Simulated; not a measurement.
A series of calculations on SiO$_{2}$

**1. Relaxation**

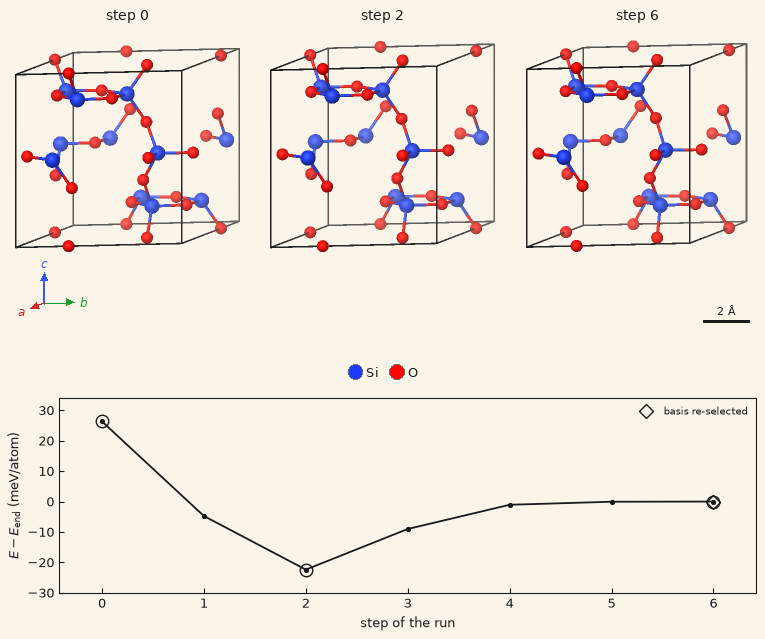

Frames of a relaxation of crystalline SiO$_{2}$ (set up in R32), marked on the history of the run. The picture is a ball-and-stick view of the conventional cell (3 times the calculation's cell), seen slightly off an axis. Lengths and directions refer to the drawn axes.

Case: relaxed at 10 GPa.

Computed with DFT r2SCAN, scalar-relativistic, plane waves, PAW. (plane-wave cutoff 500 eV; k-point mesh 6 × 6 × 6; occupations gaussian; smearing width 0.02 eV; target pressure 10 GPa; no spin polarisation; cell and atoms relaxed; force threshold 0.008 eV/Å; at most 50 steps)

**What happens along the run?**

After 5 accepted moves (6 points after the start) the energy has fallen by 26.3 meV per atom. With the target pressure of 10 GPa, the enthalpy E + pV changes by −31.5 meV per atom. The largest force component goes from 1.2 to 0.0029 eV/Å. Pressure: 20.19 GPa at the start and 10.00 GPa at the end. At 1 point the geometry stayed and the basis and grid were re-selected for the new cell (energy shift of 0.1 meV per atom at most each time). The largest moves relative to the cell, 0.096 Å, are those of O atoms. Largest moves by element: O 0.096 Å, Si 0.047 Å. The drawn cell changes as follows: a = b 7.431 → 7.303 Å (−1.7 %), c 7.693 → 7.917 Å (+2.9 %); the volume changes by −0.6 %. Among the contacts that change: O–Si 1.559 → 1.588 Å, O–Si 1.574 → 1.603 Å. Bond angles that change, for instance: Si–O–Si 141.1° → 137.0°, O–Si–O 106.1° → 102.6°, O–Si–O 111.1° → 113.8°. The space group stays R32 (No. 155). Cost: 120 s on 2 threads of Arm Neoverse V2, with other jobs on the host, peak memory 0.62 GiB. From step 0 to 2: O atoms move most (0.04 Å), volume +2.5 %, energy −48.7 meV per atom. From step 2 to 6: O atoms move most (0.06 Å), volume −3.0 %, energy +22.4 meV per atom.

| step | E − E(0), meV/atom | largest force component, eV/Å | pressure, GPa | volume, Å³/atom | note |
| --- | --- | --- | --- | --- | --- |
| 0 | 0.00 | 1.2093 | 20.19 | 13.625 |  |
| 1 | -31.08 | 0.7616 | 15.00 | 13.843 |  |
| 2 | -48.71 | 0.2373 | 9.57 | 13.961 |  |
| 3 | -35.35 | 0.1510 | 9.78 | 13.698 |  |
| 4 | -27.39 | 0.0237 | 9.98 | 13.559 |  |
| 5 | -26.39 | 0.0029 | 9.99 | 13.543 |  |
| 6 | -26.33 | 0.0029 | 10.00 | 13.543 | same geometry, new basis |

**2. Relaxation**

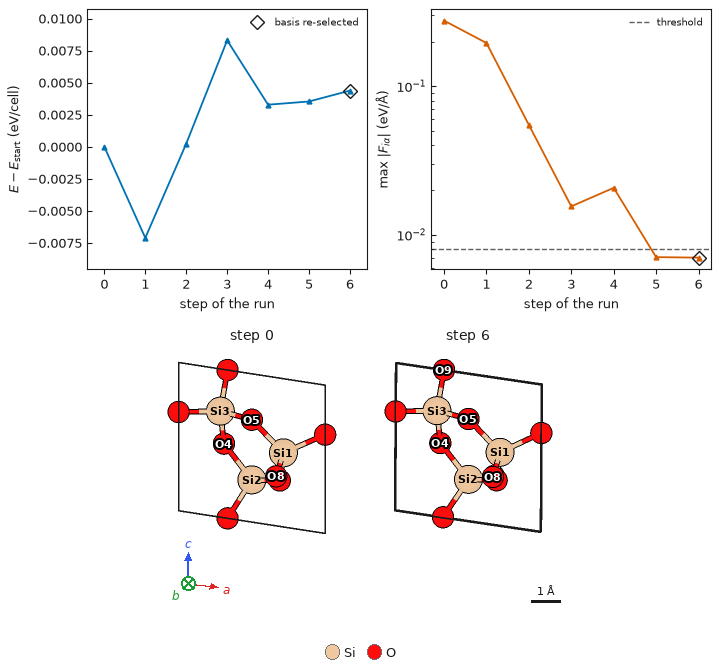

First and last geometry of a relaxation of crystalline SiO₂ (set up in R32), with the history of the run. The picture is a ball-and-stick view of the cell of the calculation, seen along the b axis.

Case: relaxed at 2 GPa.

These are results of DFT r2SCAN, scalar-relativistic, plane waves, PAW, not measurements.

The input:
```yaml
crystal:
  lattice:
    - [3.9531216942, 2.2823358743, 2.5994983719]
    - [-3.9531216942, 2.2823358743, 2.5994983719]
    - [0.0, -4.5646717485, 2.5994983719]
  atoms:
    - { symbol: Si, position: [0.7153292553, 0.2846707447, 0.5] }
    - { symbol: Si, position: [0.5, 0.7153292553, 0.2846707447] }
    - { symbol: Si, position: [0.2846707447, 0.5, 0.7153292553] }
    - { symbol: O, position: [0.30957534, 0.69042466, 0.5] }
    - { symbol: O, position: [0.5, 0.30957534, 0.69042466] }
    - { symbol: O, position: [0.69042466, 0.5, 0.30957534] }
    - { symbol: O, position: [0.0, 0.3339617719, 0.6660382281] }
    - { symbol: O, position: [0.6660382281, 0.0, 0.3339617719] }
    - { symbol: O, position: [0.3339617719, 0.6660382281, 0.0] }
basis:
  ecutwfc: 500
kpoints:
  mp_grid: { grid: [6, 6, 6] }
hamiltonian:
  xc: r2scan
scf:
  occupations: { method: gaussian, width: 0.02 }
output:
  forces: true
  stress: true
  eigenvalues: true
relax:
  adjacent_minimum: "off"
  f_tol: 0.008
  max_steps: 50
  cell: { stress_tol: 0.08, p_target: 2.0 }
```

Command:
```bash
dft run input.yaml --threads 2 --pin off --max-ram 5120MiB --backend cpu --events-out ev --progress --plain --runs-dir out
```

Did the run converge, and what did it change?

Answer. It converged. After 5 accepted moves (6 points after the start) the energy has risen by 4.4 meV per cell of the calculation. With the target pressure of 2 GPa, the enthalpy E + pV changes by −23.0 meV per cell of the calculation. Largest force component: 0.28 eV/Å at the start, 0.007 eV/Å at the end. The pressure goes from 3.13 to 2.01 GPa. At 1 point the geometry stayed and the basis and grid were re-selected for the new cell (energy shift of 0.8 meV per cell of the calculation at most each time). The largest moves relative to the cell, 0.047 Å, are those of O7, O8 and O9. O8 goes along [1 0 −1]. By element the largest moves are O 0.047 Å, Si 0.020 Å. Cell: a = b = c 5.253 → 5.217 Å (−0.7 %), α 97.6° → 97.0°, β 97.6° → 97.0°, γ 97.6° → 97.0°. Volume −1.6 %. Some distances before and after: Si1–O5 1.613 → 1.618 Å, Si1–O7 1.598 → 1.603 Å. Bond angles that change, for instance: Si2–O9–Si3 146.4° → 144.2°. The space group stays R32 (No. 155).

**3. A change**

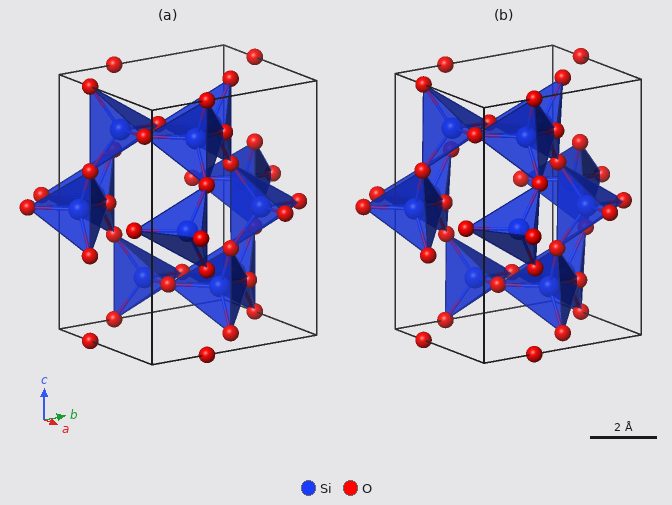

Left: a crystal of SiO$_{2}$ (set up in R32). Right: the same structure after one change, at the same scale. A polyhedral model of the conventional cell (3 times the calculation's cell), seen slightly off an axis. Lengths and directions refer to the drawn axes.

Level of theory: DFT r2SCAN, scalar-relativistic, plane waves, PAW. Settings: plane-wave cutoff 500 eV; k-point mesh 6 × 6 × 6; occupations gaussian; smearing width 0.02 eV; no spin polarisation.

The crystal is put under a hydrostatic pressure of 5 GPa. Cell and atoms are relaxed at that pressure.

What does the change do?

The energy rises by 19.6 meV per atom. Pressure: 0.0 GPa before, 5.0 GPa after. The drawn cell changes as follows: a = b 7.957 → 7.611 Å (−4.3 %), c 7.849 → 7.880 Å (+0.4 %); the volume changes by −8.1 %. The largest moves relative to the cell, 0.11 Å, are those of O atoms. Largest moves by element: O 0.11 Å, Si 0.05 Å. Near-neighbour distances before and after: O–Si 1.609 → 1.596 Å, O–Si 1.623 → 1.612 Å. The space group stays R32 (No. 155).
